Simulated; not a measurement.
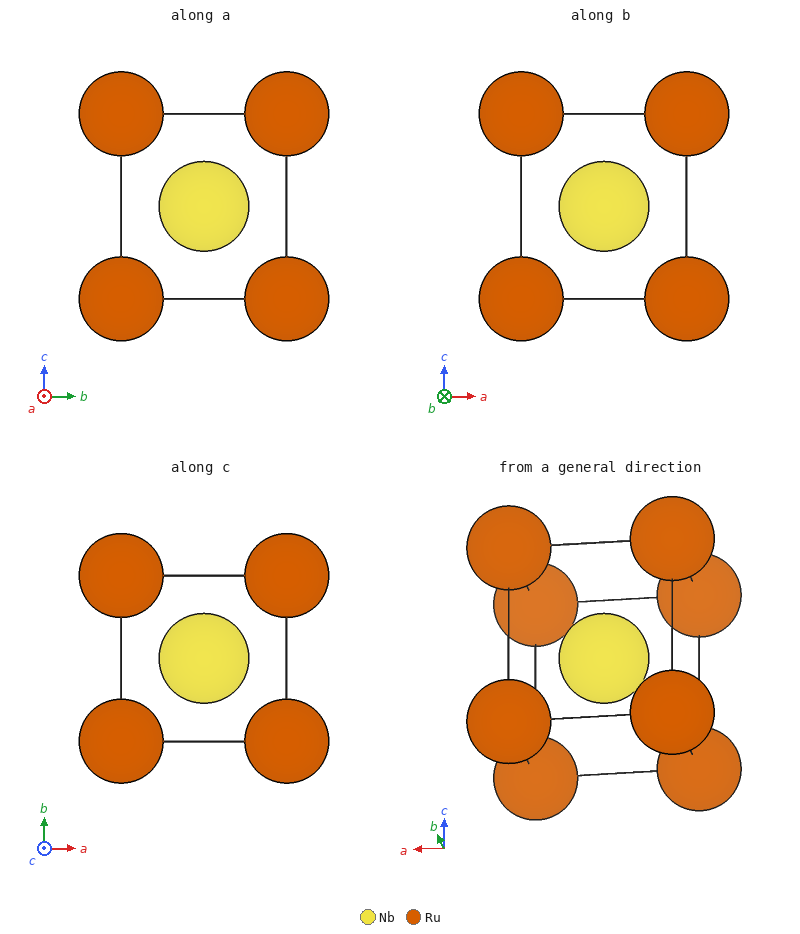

The image is a spheres-only drawing of a crystal, viewed along the a axis, along the b axis, along the c axis and from a general direction. The frame is the conventional unit cell; atoms at its boundary are shown with their periodic copies.

### Determine the stoichiometry.

NbRu. The cell holds 1 Nb, 1 Ru, counting shared atoms by their share.

### Which Bravais lattice does it have?

Primitive tetragonal.

### Give the space group.

P4/mmm (No. 123), with Nb on 1d and Ru on 1a.

Origin of the cell: a structure as deposited in the Crystallography Open Database, with elements exchanged, so it need not be a known form of the compound. The structure drawn was relaxed with DFT PBE, scalar-relativistic, plane waves, PAW.

The PBE cell relaxation behind this (2 atoms in its input) took 24 s on one thread (processor not recorded). The program was a development build.
